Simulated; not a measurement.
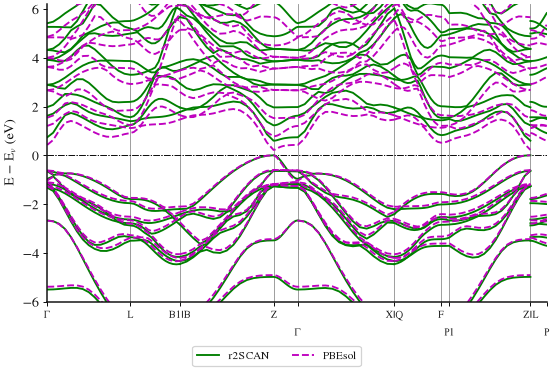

Band structures of GaGeTe, space group R-3m (No. 166), 6 atoms in the primitive cell (a = 4.072 Å, c = 36.015 Å (hexagonal axes)), by two methods on the same cell. Each is counted from its own valence-band top.

> What changes from one method to the other?

r2SCAN gives a gap of 0.60 eV along the path and PBEsol gives a gap of 0.22 eV along the path. Over the top 3 filled bands the two differ by 0.07 eV on average.

Settings. r2SCAN: built-in PAW, no spin polarisation, no spin-orbit coupling, 8×8×8 k mesh, 500 eV cutoff, Fermi-Dirac smearing of 0.05 eV. PBEsol: built-in PAW, no spin polarisation, no spin-orbit coupling, 8×8×8 k mesh, 420 eV cutoff, Fermi-Dirac smearing of 0.05 eV.

In reduced coordinates of the cell that was run, L is (0.5, 0, 0), B1 is (0.5, 0.173, −0.173), B is (0.827, 0.5, 0.173), Z is (0.5, 0.5, 0.5), X is (0.337, 0, −0.337), Q is (0.663, 0.337, 0), F is (0.5, 0.5, 0), P1 is (0.663, 0.663, 0.173) and P is (0.827, 0.337, 0.337). Bands are joined in order of energy. The PAW data sets were made with another functional. LDA, GGA and most meta-GGA functionals understate gaps. The cell is a database's computed one. Spin-orbit coupling is left out, which matters for Te and Ge.

Wall time of the runs with 6 atoms in the input: r2SCAN band structure, 28 s on 2 threads of Intel Xeon 6975P-C (Granite Rapids); PBEsol band structure, 33 s on 2 threads of Arm Neoverse V2. Each time covers all that its run computed. The hosts were shared, and the program was a development build.
